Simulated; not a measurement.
System: wurtzite AlP, space group P6_3mc (No. 186), 4 atoms in the cell, relaxed with r2SCAN.

```cif
data_structure
_symmetry_space_group_name_H-M 'P 1'
_symmetry_Int_Tables_number 1
_cell_length_a 3.8666
_cell_length_b 3.8666
_cell_length_c 6.3519
_cell_angle_alpha 90.000
_cell_angle_beta 90.000
_cell_angle_gamma 120.000
_cell_volume 82.24
loop_
_atom_site_label
_atom_site_type_symbol
_atom_site_fract_x
_atom_site_fract_y
_atom_site_fract_z
_atom_site_occupancy
Al1 Al 0.33333 0.66667 0.00016 1
Al2 Al 0.66667 0.33333 0.50016 1
P1 P 0.33333 0.66667 0.37484 1
P2 P 0.66667 0.33333 0.87484 1
```

Computed with an electronic-structure code: PBE, built-in PAW set, no spin polarisation, no spin-orbit coupling, 12×12×4 k mesh, 420 eV cutoff, Fermi-Dirac smearing of 0.02 eV.

What will the density of states look like?

There is a gap; over the k points computed it is 1.95 eV (indirect; the smallest direct gap on the k mesh is 2.41 eV). Within the window shown, the tallest peak of the filled states lies 1.4 eV under the valence-band top, at about 3.9 states per eV and cell.

LDA, GGA and most meta-GGA functionals understate gaps. The usual form of AlP is zincblende.

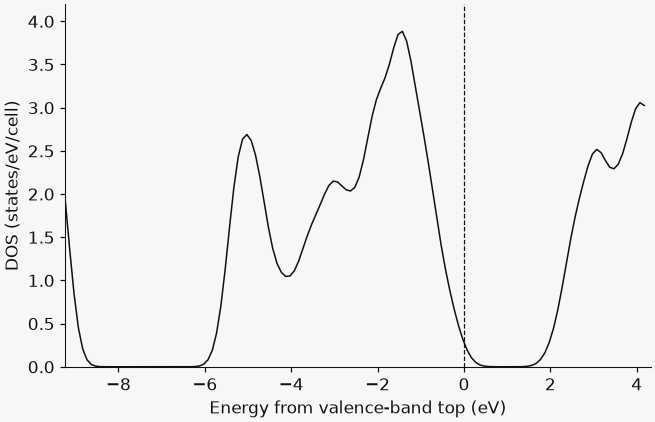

Density of states. Energies are counted from the top of the valence band. The DOS curve is built from the levels of the k mesh with Gaussians 0.55 eV wide, which also blur the band edges; ripples of that width can come from the mesh.

Run time: the PBE band structure behind this (4 atoms in its input) took 2.7 s of wall time on 2 threads of AMD EPYC 9R45 (Zen 5). The command was `dft run input.yaml --threads 2 --pin off --max-ram 2211MiB --backend cpu --events-out ev --progress --plain --runs-dir out`. The host was shared, so the time is rough. The program was a development build.
